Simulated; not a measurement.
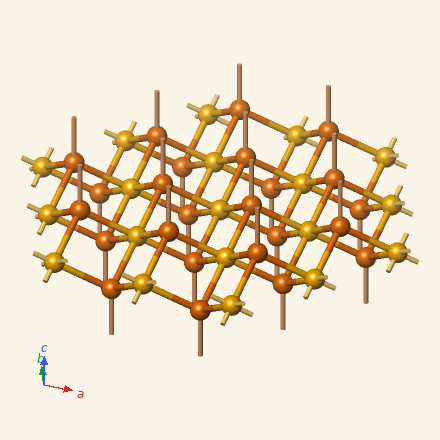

A cut-out of a periodic net derived from a crystal structure. Nodes are coloured by topological kind. Short stubs are edges that leave the cut-out.

Q: Describe the net.

A: A binodal (4,6)-connected, three-periodic net.

Q: Give point symbol and coordination sequence of each kind of node.

A: 4-connected node: 4³·6³, sequence 4, 15, 27, 49, 76; 6-connected node: 4⁶·6⁶·8³, sequence 6, 12, 30, 50, 74.

The net was derived as follows. NiAgO₂ (space group R-3m, No. 166): a calculation's input that goes back to an entry of the Crystallography Open Database (an earlier step may have relaxed or displaced it). Bonds are taken as Ag–O below 2.4 Å and Ni–O below 2.2 Å; no other contact counts. The graph is simplified in the usual way: terminal and isolated atoms are pruned, two-connected atoms become edges. O is a 4-connected node; Ni is a 6-connected node, in the ratio 2:1. Ag becomes part of the edges.

Cost: the PBEsol cell relaxation behind this (4 atoms in its input) was stopped at its time limit after 2.7 min of wall time on one thread (processor not recorded). The program was a development build.
